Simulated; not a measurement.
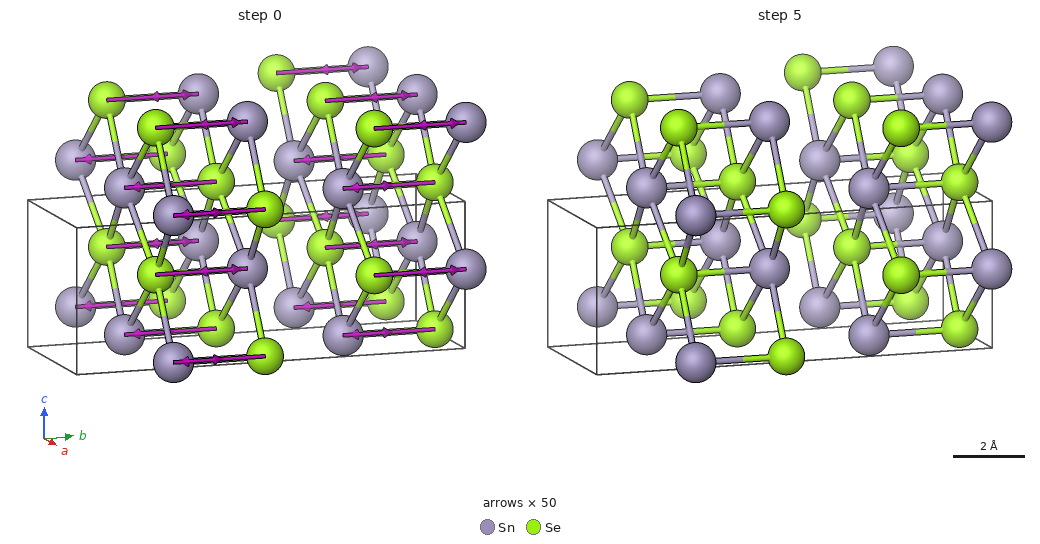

The structure of crystalline SnSe (built on the measured structure type) before (left) and after (right) a relaxation, at one scale. The purple arrows give the displacements (the part carried along by the change of the cell is left out), 50 times their true length.

A ball-and-stick model of the conventional cell (2 times the calculation's cell), repeated 2 × 1 × 2 with one cell outlined, seen slightly off an axis. Lengths and directions refer to the drawn axes.

These are results of DFT, r2SCAN+rVV10, plane waves, PAW, not measurements.

Input file:
```yaml
crystal:
  lattice:
    - [2.1141105664, -5.7978901006, 0.0]
    - [2.1141105664, 5.7978901006, 0.0]
    - [0.0, 0.0, 4.2271586084]
  atoms:
    - { symbol: Sn, position: [0.8766232407, 0.1233767593, 0.25] }
    - { symbol: Sn, position: [0.1233767593, 0.8766232407, 0.75] }
    - { symbol: Se, position: [0.6407479092, 0.3592520908, 0.25] }
    - { symbol: Se, position: [0.3592520908, 0.6407479092, 0.75] }
kpoints:
  mp_grid: { grid: [6, 6, 6] }
hamiltonian:
  xc: r2scan
  dispersion: rvv10
scf:
  occupations: { method: fermi_dirac, width: 0.02 }
relax:
  f_tol: 0.005
  cell: {}
```

Launched with:
```bash
dft run input.yaml --threads 2 --pin off --max-ram 2211MiB --backend cpu --events-out ev --progress --plain --runs-dir out
```

Question: Summarise the run.

Answer: The largest moves relative to the cell, 0.051 Å, are those of Se3 and Se4. Se3 goes along −b. By element the largest moves are Se 0.051 Å, Sn 0.030 Å. Cell: a 4.228 → 4.247 Å (+0.5 %), b 11.596 → 11.808 Å (+1.8 %), c 4.227 → 4.229 Å (0.0 %). Volume +2.3 %. Among the contacts that change: Sn1–Se3 2.735 → 2.704 Å, Sn1–Se4 2.996 → 3.005 Å. The space group stays Cmcm (No. 63). After 3 accepted moves (5 points after the start) the energy has fallen by 16.0 meV per cell of the calculation. Largest force component: 0.21 eV/Å at the start, 0.0013 eV/Å at the end. The pressure goes from 0.26 to −0.01 GPa. The line search rejected the trial step at point 1 of the run, counted from 0. At 1 point the geometry stayed and the basis and grid were re-selected for the new cell (energy shift of 0.1 meV per cell of the calculation at most each time).

Cost: the r2SCAN+rVV10 relaxation behind this (4 atoms in its input) took 99 s of wall time on 2 threads of Arm Neoverse V1. The host was shared, and the program was a development build.
